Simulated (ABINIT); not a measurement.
# Ag (P6_3/mmc) in ABINIT: convergence with pawecutdg

Aim: find how far pawecutdg must go before the results for Ag settle, at RPBE. This setting moves, with any that are tied to it; all else stays.

Everything below comes from runs of ABINIT 10.8.3 (patched build). Logs are shortened: lines on timing, memory, paths and dates and some standing lists are left out, and cuts for length are marked. The log counts tension as positive stress, the text compression.

### 1 The crystal as given

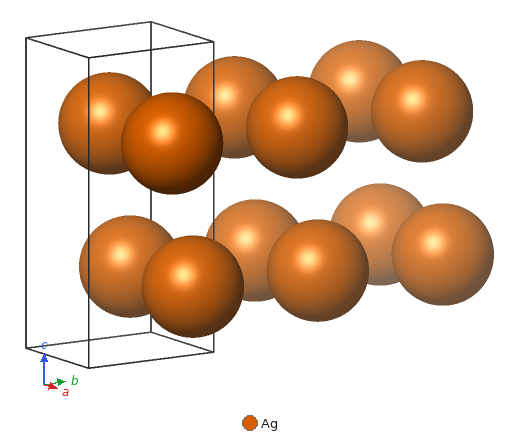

The structure, seen slightly off an axis (silver orange).

This isn't the form of Ag at room conditions, which is fcc.

### 2 With pawecutdg 17 Ha

run.abi reads:

```
# Pseudopotentials
pp_dirpath "./"
pseudos "Ag.GGA_PBE-JTH.xml"

# Structure
acell 3*1.0 Angstrom
rprim
     2.9300000000     0.0000000000     0.0000000000
    -1.4650000000     2.5374544331     0.0000000000
     0.0000000000     0.0000000000     4.7900000000
ntypat 1
znucl 47
natom 2
typat 1 1
xred
     0.6666666667     0.3333333333     0.7500000000
     0.3333333333     0.6666666667     0.2500000000

# Plane-wave basis
ecut 17.0
pawecutdg 17.0
pawxcdev 0

# k points
kptopt 1
ngkpt 10 10 6
nshiftk 1
shiftk 0.0 0.0 0.0

# Exchange and correlation
ixc 15

# Bands and occupations
nband 15
occopt 4
tsmear 0.00183747

# SCF cycle
nstep 100
tolvrs 1.0e-9

# Output
iomode 3
prtwf 0
prtden 0
prteig 0
prtebands 0
```

Potentials or basis: JTH PAW PBE v2.0.

Run with:

```
abinit run.abi > log 2>&1
```

run.abo:

```text
.Version 10.8.3 of ABINIT
 Symmetries : space group P6_3/m m c (#194); Bravais hP (primitive hexag.)
================================================================================
 Values of the parameters that define the memory need of the present run
     intxc =       0    ionmov =       0      iscf =      17    lmnmax =      18
     lnmax =       6     mgfft =      36  mpssoang =       3    mqgrid =    3001
     natom =       2  nloc_mem =       2    nspden =       1   nspinor =       1
    nsppol =       1      nsym =      24    n1xccc =       1    ntypat =       1
    occopt =       4   xclevel =       2
       mpw =         815          nfft =       20736          nkpt =          56
 PAW method is used; the additional fine FFT grid is defined by:
   mgfftf=        36    nfftf =     20736
================================================================================
================================================================================

--------------------------------------------------------------------------------
------------- Echo of variables that govern the present computation ------------
--------------------------------------------------------------------------------
 -outvars: echo values of preprocessed input variables --------
            acell      1.8897261259E+00  1.8897261259E+00  1.8897261259E+00 Bohr
              amu      1.07868200E+02
             ecut      1.70000000E+01 Hartree
                       outvar_i_n : Printing only first  50 k-points.
              ixc          15
                       outvar_i_n : Printing only first  50 k-points.
         kptrlatt       10    0    0      0   10    0      0    0    6
          kptrlen      5.43107289E+01
            natom           2
            nband          15
            ngfft          24      24      36
          ngfftdg          24      24      36
             nkpt          56
            nstep         100
             nsym          24
           ntypat           1
                       prtocc : prtvol=0, do not print more k-points.
           occopt           4
        pawecutdg      1.70000000E+01 Hartree
         pawxcdev           0
[... 174 lines left out ...]
local_psp           : -3.22246659043014E+01
PAW spherical_terms :  1.09440812809614E+01
internal            : -7.63611325286050E+01
'-kT*entropy'       : -2.53744816505399E-05
total_energy        : -7.63611579030866E+01
total_energy_eV     : -2.07789296189124E+03
...

--- !EnergyTermsDC
iteration_state     : {dtset: 1, }
comment             : '"Double-counting" decomposition of free energy'
band_energy         : -4.88053646097186E-01
Ewald energy        : -7.08193476581685E+01
psp_core            :  7.40378146716386E+00
xc_dc               : -2.95175244168789E+01
PAW spherical_terms :  1.70600058264945E+01
internal            : -7.63611384274862E+01
'-kT*entropy'       : -2.53744816505399E-05
total_energy_dc     : -7.63611638019679E+01
total_energy_dc_eV  : -2.07789312240797E+03
...

--- !EnergyTermsWithPAWCore
iteration_state     : {dtset: 1, }
comment             : 'Components of total free energy, including PAW core contributions'
Total energy        : -1.06328533832486E+04
Total energy DC     : -1.06328533891474E+04
Total energy (eV)   : -2.89334680308463E+05
Total energy DC (eV): -2.89334680468979E+05
...

 Cartesian components of stress tensor (hartree/bohr^3)
  sigma(1 1)= -1.68169984E-04  sigma(3 2)=  0.00000000E+00
  sigma(2 2)= -1.68169984E-04  sigma(3 1)=  0.00000000E+00
  sigma(3 3)= -1.35962368E-04  sigma(2 1)=  0.00000000E+00

-Cartesian components of stress tensor (GPa)         [Pressure=  4.6319E+00 GPa]
- sigma(1 1)= -4.94773173E+00  sigma(3 2)=  0.00000000E+00
- sigma(2 2)= -4.94773174E+00  sigma(3 1)=  0.00000000E+00
- sigma(3 3)= -4.00015096E+00  sigma(2 1)=  0.00000000E+00

== END DATASET(S) ==============================================================
================================================================================

 -outvars: echo values of variables after computation  --------
            acell      1.8897261259E+00  1.8897261259E+00  1.8897261259E+00 Bohr
           etotal     -7.6361163802E+01
            fcart     -1.5197168176E-29 -2.2812631757E-29 -0.0000000000E+00
                       1.5197168176E-29  2.2812631757E-29 -0.0000000000E+00
            rprim      2.9300000000E+00  0.0000000000E+00  0.0000000000E+00
                      -1.4650000000E+00  2.5374544331E+00  0.0000000000E+00
                       0.0000000000E+00  0.0000000000E+00  4.7900000000E+00
           strten     -1.6816998351E-04 -1.6816998379E-04 -1.3596236756E-04
                       0.0000000000E+00  0.0000000000E+00  0.0000000000E+00
           xangst      1.4650000000E+00  8.4581814437E-01  3.5925000000E+00
                       1.2158578251E-17  1.6916362887E+00  1.1975000000E+00
             xred      6.6666666667E-01  3.3333333333E-01  7.5000000000E-01
                       3.3333333333E-01  6.6666666667E-01  2.5000000000E-01
 Calculation completed.
```

Run time: 28 s. Hardware: 1 thread of Arm Neoverse N1, shared host; peak memory 0.11 GiB.

Results:

- Free energy: -2077.8931 eV
- Pressure: 4.6 GPa
- Band gap on the k mesh: none (metal or under the smearing width)
- Valence electrons inside the program's atomic spheres: Ag 9.77 (radii [1.331] Å)

### 3 With pawecutdg 20.4

run.abi: that of step 2 with these lines changed.

```diff
@@ -20,3 +20,3 @@
 ecut 17.0
-pawecutdg 17.0
+pawecutdg 20.4
 pawxcdev 0
```

Potentials or basis: JTH PAW PBE v2.0.

Run with:

```
abinit run.abi > log 2>&1
```

Wall time 28 s (1 thread of Arm Neoverse N1, shared host); peak memory 0.11 GiB.

The run converged. Its results:

| Property | Result |
| --- | --- |
| Free energy | -2077.8972 eV |
| Pressure | 4.6 GPa |
| Band gap on the k mesh | none (metal or under the smearing width) |
| Valence electrons inside the program's atomic spheres | Ag 9.79 (radii [1.331] Å) |

### 4 With pawecutdg 25.5

run.abi: that of step 3 with these lines changed.

```diff
@@ -20,3 +20,3 @@
 ecut 17.0
-pawecutdg 20.4
+pawecutdg 25.5
 pawxcdev 0
```

Run with:

```
abinit run.abi > log 2>&1
```

Run time: 28 s. Hardware: 1 thread of Arm Neoverse N1, shared host; peak memory 0.11 GiB.

The run converged. Its results:

| Property | Result |
| --- | --- |
| Free energy | -2077.8928 eV |
| Pressure | 4.7 GPa |
| Band gap on the k mesh | none (metal or under the smearing width) |
| Valence electrons inside the program's atomic spheres | Ag 9.79 (radii [1.331] Å) |

### 5 With pawecutdg 30.6

run.abi: that of step 4 with these lines changed.

```diff
@@ -20,3 +20,3 @@
 ecut 17.0
-pawecutdg 25.5
+pawecutdg 30.6
 pawxcdev 0
```

Run with:

```
abinit run.abi > log 2>&1
```

Wall time 29 s (1 thread of Arm Neoverse N1, shared host); peak memory 0.11 GiB.

The run converged. Its results:

```
Free energy                                           : -2077.8924 eV
Pressure                                              : 4.6 GPa
Band gap on the k mesh                                : none (metal or under the smearing width)
Valence electrons inside the program's atomic spheres : Ag 9.79 (radii [1.331] Å)
```

### 6 With pawecutdg 37.4

run.abi: that of step 5 with these lines changed.

```diff
@@ -20,3 +20,3 @@
 ecut 17.0
-pawecutdg 30.6
+pawecutdg 37.4
 pawxcdev 0
```

Potentials or basis: JTH PAW PBE v2.0.

Run with:

```
abinit run.abi > log 2>&1
```

It took 29 s on 1 thread of Arm Neoverse N1, shared host; peak memory 0.12 GiB.

The run converged. Its results:

- Free energy: -2077.8921 eV
- Pressure: 4.6 GPa
- Band gap on the k mesh: none (metal or under the smearing width)
- Valence electrons inside the program's atomic spheres: Ag 9.78 (radii [1.331] Å)

### 7 With pawecutdg 45.9

run.abi: that of step 6 with these lines changed.

```diff
@@ -20,3 +20,3 @@
 ecut 17.0
-pawecutdg 37.4
+pawecutdg 45.9
 pawxcdev 0
```

Run with:

```
abinit run.abi > log 2>&1
```

It took 29 s on 1 thread of Arm Neoverse N1, shared host; peak memory 0.13 GiB.

It converged, with:

```yaml
Free_energy: -2077.8920 eV
Pressure: 4.6 GPa
Band_gap_on_the_k_mesh: none (metal or under the smearing width)
Valence_electrons_inside_the_program's_atomic_spheres: Ag 9.78 (radii [1.331] Å)
```

### 8 With pawecutdg 56.1

run.abi: that of step 7 with these lines changed.

```diff
@@ -20,3 +20,3 @@
 ecut 17.0
-pawecutdg 45.9
+pawecutdg 56.1
 pawxcdev 0
```

Run with:

```
abinit run.abi > log 2>&1
```

Run time: 29 s. Hardware: 1 thread of Arm Neoverse N1, shared host; peak memory 0.14 GiB.

Results (log left out):

```
Free energy                                           : -2077.8917 eV
Pressure                                              : 4.6 GPa
Band gap on the k mesh                                : none (metal or under the smearing width)
Valence electrons inside the program's atomic spheres : Ag 9.78 (radii [1.331] Å)
```

### 9 Result

| pawecutdg | energy less the tightest run (meV/atom) | pressure (GPa) | SCF cycles | CPU time (s) | peak memory (GiB) |
| --- | --- | --- | --- | --- | --- |
| 17 Ha | -0.69 | 4.63 | 9 | 28 | 0.11 |
| 20.4 | -2.73 | 4.61 | 9 | 28 | 0.11 |
| 25.5 | -0.52 | 4.67 | 9 | 28 | 0.11 |
| 30.6 | -0.32 | 4.58 | 9 | 29 | 0.11 |
| 37.4 | -0.18 | 4.62 | 9 | 29 | 0.12 |
| 45.9 | -0.11 | 4.59 | 9 | 29 | 0.13 |
| 56.1 | 0.00 | 4.59 | 9 | 29 | 0.14 |

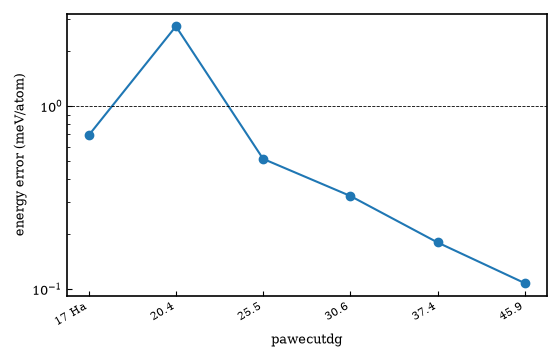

Size of the energy error against the tightest run, which is left out; errors under 0.01 meV/atom are drawn at 0.01, and the dashed line marks 1 meV/atom.

Against the tightest run, the energy stays within 1 meV/atom from 25.5 on; the pressure stays within 0.1 GPa from 17 Ha on. The tightest run that finished is the yardstick and may itself not be fully converged.

Caveats: the PAW data sets were made with another functional, which shifts forces and pressure a little.
